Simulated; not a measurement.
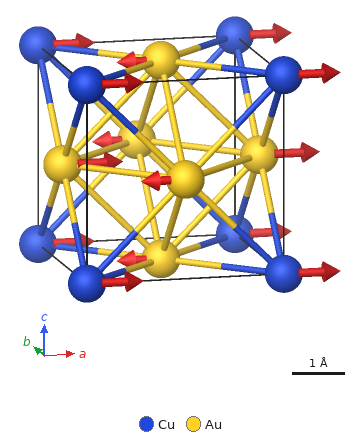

Lattice vibrations of solid CuAu$_{3}$ at 1.02 times its rest volume, space group Pm-3m (No. 221), at the zone centre. The optical levels lie at 84 (×3), 108 (×3), 165 (×3) cm⁻¹. One mode is drawn. The red arrows give the relative displacements of the atoms. A ball-and-stick model of the cell of the calculation, seen slightly off an axis.

All numbers below come from DFT LDA, scalar-relativistic, plane waves, PAW. (plane-wave cutoff 420 eV; k-point mesh 10 × 10 × 10; occupations fermi dirac; smearing width 0.15 eV; no spin polarisation)

The frequencies depend somewhat on the k-mesh and the smearing.

> Which of these frequencies is the drawn mode's?

The level at 165 cm⁻¹. This is the T₁u mode (triply degenerate; one member of the set is drawn), the highest optical level, infrared-active by symmetry. All motion is along a; the kinetic energy is shared as Au 87 %, Cu 13 %. In this calculation the crystal has no gap, so free carriers would screen its infrared response.

A run of the LDA phonon calculation behind this needed 4.9 min of wall time on one thread of Arm Neoverse V1, with a peak memory of 1.8 GiB. The command was `dft run input.yaml --threads 1 --pin off --max-ram 3072MiB --backend cpu --events-out ev --progress --plain --runs-dir out`. The host was shared, and the program was a development build.
